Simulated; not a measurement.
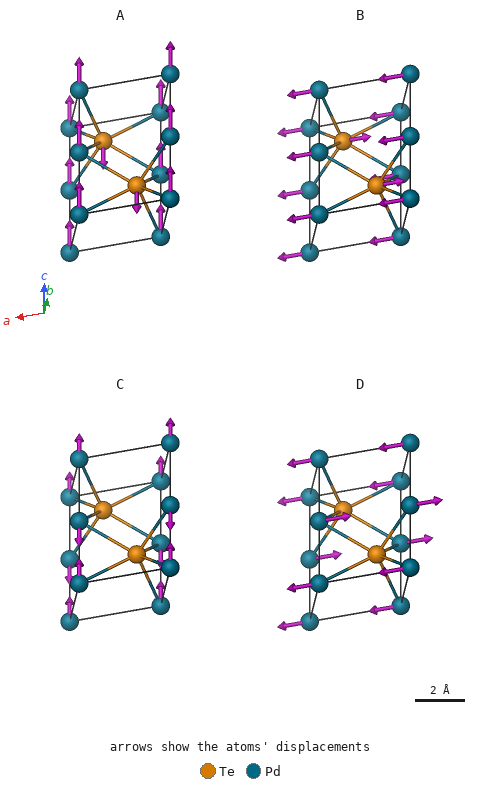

Four optical modes of crystalline TePd at the zone centre, in no order (one member of each degenerate set). The purple arrows give the relative displacements of the atoms. Style: ball-and-stick. Shown: the cell of the calculation, from a free direction.

Theory: DFT LDA, scalar-relativistic, plane waves, PAW. Set-up: plane-wave cutoff 420 eV; k-point mesh 12 × 12 × 8; occupations fermi dirac; smearing width 0.15 eV; no spin polarisation.

The frequencies depend somewhat on the k-mesh and the smearing.

**Order them from the lowest to the highest frequency (imaginary ones first).**

D (80 cm⁻¹), A (119 cm⁻¹), B (139 cm⁻¹), C (190 cm⁻¹). D, E₂u: The Te atoms stay at rest; all motion is along a; atoms of one kind move against one another, with no net shift of their sublattice. A, A₂u: The Pd sublattice moves against the Te sublattice, along c; the kinetic energy is shared as Pd 55 %, Te 45 %. B, E₁u: The Pd sublattice moves against the Te sublattice, along a; the kinetic energy is shared as Pd 55 %, Te 45 %. C, B₂u: The Te atoms stay at rest; all motion is along c; atoms of one kind move against one another, with no net shift of their sublattice. The crystal is metallic in this run.

Run time: the LDA phonon run behind this took 19 min (wall time) on one thread of Arm Neoverse V1, with a peak memory of 2.4 GiB. The command was `dft run input.yaml --threads 1 --pin off --max-ram 3072MiB --backend cpu --events-out ev --progress --plain --runs-dir out`. The host was shared, so the time is rough. The program was a development build.
